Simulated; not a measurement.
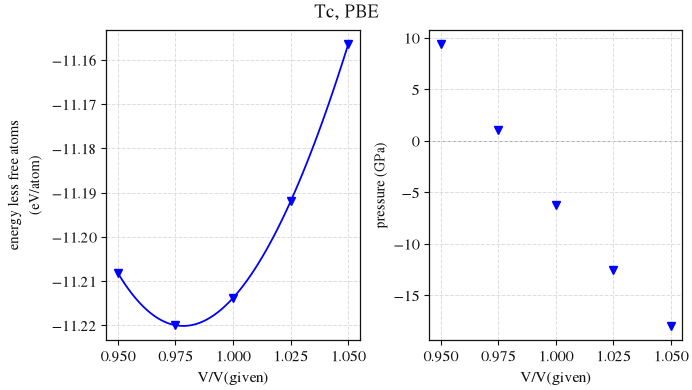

Figure. Energy less free atoms and pressure against V/V(given) for Tc, space group Fm-3m (No. 225).

V(given) is 14.83 Å³/atom.

A third-order Birch–Murnaghan fit gives V0 = 14.51 Å³/atom, B0 = 298 GPa and B′ = 4.4. The energy less free atoms is −11.2082 eV/atom at V/V(given) 0.950 and −11.1565 eV/atom at 1.050; the lowest computed point is at V/V(given) 0.975 (−11.2200 eV/atom), and no other minimum shows. The pressure falls from 9.3 GPa at V/V(given) 0.950 to −18.0 GPa at 1.050, and changes sign near 0.979.

Calculation: periodic Kohn-Sham DFT of a crystal at fixed atoms, scaled to the stated factor times the given cell; pressure positive in compression, energy less spherical unpolarised free atoms. Level: PBE.

method all-electron LAPW; relativity scalar; k mesh 18×18×18; occupations Fermi–Dirac; smearing width 0.03 eV; basis error target 0.25 (meV/atom); nucleus Gaussian.

Starting cell:
```
Tc
1.0
     0.00000    1.95000    1.95000
     1.95000    0.00000    1.95000
     1.95000    1.95000    0.00000
Tc
1
Direct
  0.00000 0.00000 0.00000
```

Run times: 5 timed runs behind this took 19 to 24 s of wall time each (median 20 s), on one thread of Arm Neoverse V1. Launch command: `dft run input.yaml --threads 1 --pin off --max-ram 2048MiB --backend cpu --events-out ev --progress --plain --runs-dir out`. The hosts were shared with other jobs. The program was a development build.
